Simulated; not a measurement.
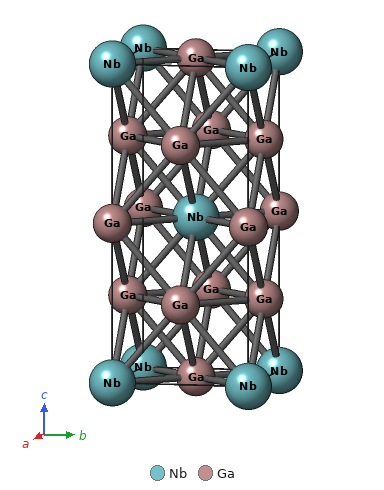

Crystal structure, ball-and-stick style, seen slightly off an axis. The box is the conventional unit cell; atoms on or close to its faces, edges and corners are drawn wherever they repeat. Cell: a = 3.82 Å, b = 3.82 Å, c = 8.80 Å, α = 90.00°, β = 90.00°, γ = 90.00°.

The cell started as a measured structure from the Crystallography Open Database. Earlier steps of the study may have refined or changed the cell and positions. A calculation with the program used it as input.

Question: Explain the picture.

Answer: Chemical formula NbGa₃. The lattice is body-centred tetragonal and the space group I4/mmm (No. 139). In the cell are 2 Nb, 6 Ga, which makes 2 formula units. The coordination shell of Nb holds twelve Ga in a distorted cuboctahedral arrangement at about 2.7 to 2.9 Å. The coordination shell of Ga holds eight Ga and four Nb in a distorted cuboctahedral arrangement (about 2.7 to 2.9 Å to Ga, 2.7 to 2.9 Å to Nb). The bonds build a three-dimensional framework.

Calculation details: unnamed code, DFT PBE, scalar-relativistic, plane waves, PAW; a basis cut at 420 eV, k-points about 0.15 Å⁻¹ apart, Gaussian smearing of 0.1 eV, no spin polarisation.

Question: What is the band gap, if any?

Answer: A metal: bands cross the Fermi level.

Question: What net charge does each kind of atom have (Bader)?

Answer: Nb +0.60 e; Ga -0.23 to -0.19 e.

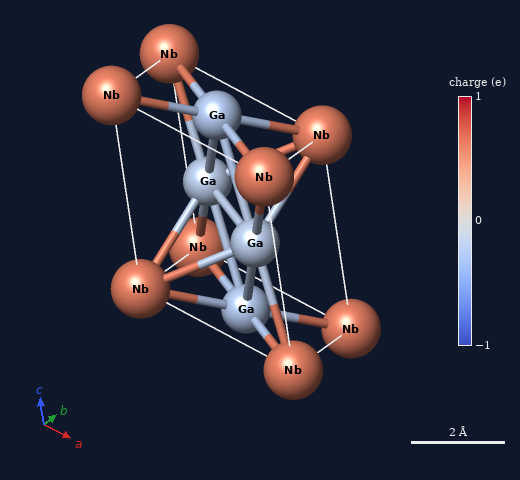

The atoms coloured by those charges. The run's cell of 4 atoms is drawn in a reduced setting, so axes and origin can differ from the first picture.

Question: Is this an equilibrium geometry for the method given?

Answer: Yes. All forces vanish to within 0.01 eV/Å. The pressure is 0.0 GPa, close to zero.

The PBE single point behind this (4 atoms in its input) took 3.1 min on one thread of Arm Neoverse V1, with a peak memory of 1.5 GiB. Launch command: `dft run input.yaml --threads 1 --pin off --max-ram 2560MiB --backend cpu --events-out ev --progress --plain --runs-dir out`. The host was shared with other jobs. The program was a development build.
